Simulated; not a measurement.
ZnO (space group F-43m, No. 216). Coordinates: a calculation's input that goes back to an entry of the Crystallography Open Database (an earlier step may have relaxed or displaced it).

```
Zn O
1.0
     4.62900    0.00000    0.00000
     0.00000    4.62900    0.00000
     0.00000    0.00000    4.62900
Zn O
4 4
Direct
  0.00000 0.00000 0.00000
  0.00000 0.50000 0.50000
  0.50000 0.00000 0.50000
  0.50000 0.50000 0.00000
  0.25000 0.25000 0.25000
  0.25000 0.75000 0.75000
  0.75000 0.25000 0.75000
  0.75000 0.75000 0.25000
```

Bonds are taken as O–Zn below 2.3 Å; no other contact counts. Atoms with one bond or none are removed and atoms with two bonds are replaced by edges, until no such atom is left.

What net does this leave?

The result is a uninodal 4-connected, three-periodic net: Zn and O are 4-connected nodes. It is the dia net, known from diamond, zinc blende and cristobalite. It is a single net, without interpenetration.

| node | links | point symbol | coordination sequence |
| --- | --- | --- | --- |
| Zn and O | 4 | 6^6 | 4 12 24 42 64 92 124 162 204 252 |

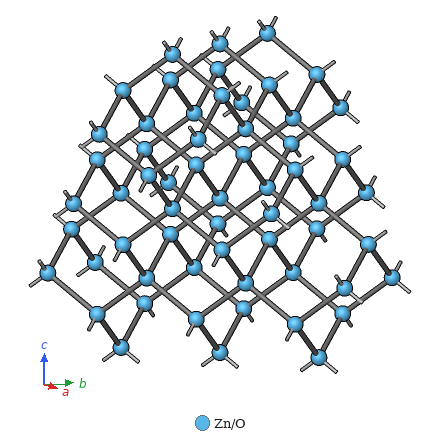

Nodes are coloured by topological kind. Edges to nodes outside the piece are drawn as stubs.

Run time: the PBE single point behind this (16 atoms in its input) took 2.4 s of wall time on 4 threads (processor not recorded). Launch command: `dft run input.yaml --threads 4 --pin off --max-ram 5120MiB --backend cpu --events-out ev --progress --plain --runs-dir out`. The program was a development build.
